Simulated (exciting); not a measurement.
**A series of single points on LuP**

System: LuP (Fm-3m, 2 atoms in the cell).
Method: Kohn-Sham DFT of a periodic cell, PBE, all-electron LAPW+lo, shipped species files, no spin polarisation (exciting sodium).

The 7 runs differ only in the geometry, by an even scaling of the cell at fixed fractional positions. The structure derives from a Materials Project entry.

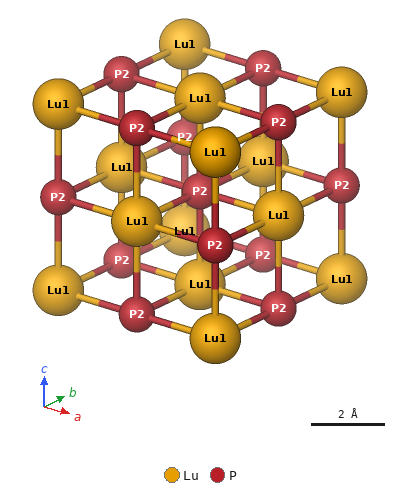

Figure 1. The structure of run 4 (ball-and-stick view of the cell 4 times as large as that of the calculation, set on its symmetry axes, seen at an oblique angle; atoms are numbered from 1 in the order of the input).

## Input of run 4
```
<input>
  <title>LuP</title>
  <structure speciespath="./" tshift="false">
    <crystal scale="1">
      <basevect>0.000000000000 5.219154238874 5.219154238874</basevect>
      <basevect>5.219154238874 0.000000000000 5.219154238874</basevect>
      <basevect>5.219154238874 5.219154238874 0.000000000000</basevect>
    </crystal>
    <species speciesfile="Lu.xml" rmt="2.3">
      <atom coord="0.000000000000 0.000000000000 0.000000000000"/>
    </species>
    <species speciesfile="P.xml" rmt="2">
      <atom coord="0.500000000000 0.500000000000 0.500000000000"/>
    </species>
  </structure>
  <groundstate do="fromscratch" ngridk="8 8 8" rgkmax="7.8" gmaxvr="14" lmaxapw="10" lmaxmat="10" lmaxvr="8" xctype="GGA_PBE" stype="Fermi Dirac" swidth="0.00183747" nempty="10" ValenceRelativity="iora*" epsengy="1e-05" epspot="1e-05" maxscl="60" tforce="true" outputlevel="normal"/>
</input>
```

Command:
```bash
OMP_NUM_THREADS=1 exciting_smp
```

Run 3 has the same physical settings and fractional positions; its lattice vectors (Å) are:
```
   0.000000    2.743321    2.743321
   2.743321    0.000000    2.743321
   2.743321    2.743321    0.000000
```

## Results, with one run withheld

| run | volume per atom (Å³) | free energy per atom, from the lowest run given (meV) |
| --- | --- | --- |
| 1 | 19.803 | 23.61 |
| 2 | 20.224 | 9.98 |
| 3 | 20.646 | ? |
| 4 | 21.067 | 0.00 |
| 5 | 21.488 | 2.32 |
| 6 | 21.910 | 8.46 |
| 7 | 22.331 | 18.90 |

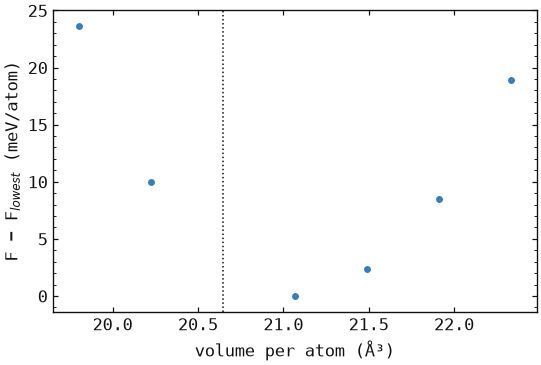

Figure 2. Free energy per atom of the runs given; the dotted line marks run 3.

What should run 3 give?

A cubic polynomial in V^(−2/3) (the Birch–Murnaghan form), fitted to the 6 runs given, misses them by at most 0.19 meV per atom. With x = V^(−2/3) − 0.13094 Å⁻², it reads F = −0.026326 − 242.2 x + 7.6443e+05 x² + 1.7434e+06 x³ (meV per atom). At run 3 it gives 2.38 meV per atom, and the run itself gives 2.56. The fit has its minimum at 21.067 Å³ per atom, where V d²F/dV² gives 88.9 GPa: the bulk modulus at this level, since symmetry fixes the shape and the positions.

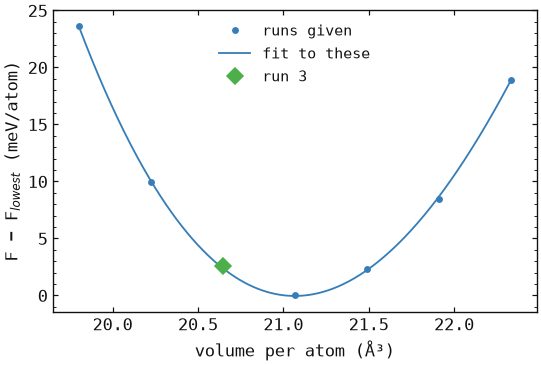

Figure 3. The fit and the withheld run.

## Some lines of the output (run 3)
```
[...]
 DOS at Fermi energy (states/Ha/cell)       :         7.38959569
 Absolute change in total energy   (target) :  0.473089E-04  ( 0.100000E-04)
 Total energy                               :    -14923.36346396
 Fermi energy                               :         0.29534637
 DOS at Fermi energy (states/Ha/cell)       :         7.38959646
 Absolute change in total energy   (target) :  0.181513E-03  ( 0.100000E-04)
 Total energy                               :    -14923.36345574
 DOS at Fermi energy (states/Ha/cell)       :         7.38959776
 Absolute change in total energy   (target) :  0.822207E-05  ( 0.100000E-04)
 Total energy                               :    -14923.36345863
 DOS at Fermi energy (states/Ha/cell)       :         7.38959771
 Absolute change in total energy   (target) :  0.288626E-05  ( 0.100000E-04)
 Total energy                               :    -14923.36345755
 DOS at Fermi energy (states/Ha/cell)       :         7.38959755
```

Wall time of the runs with 2 atoms in the input: PBE equation of state (6 runs), 55 to 66 s each; PBE single point, 62 s. They ran on one thread of Arm Neoverse V2. The times give a sense of scale, and aren't a controlled comparison. The hosts were shared with other jobs, which can slow a run.
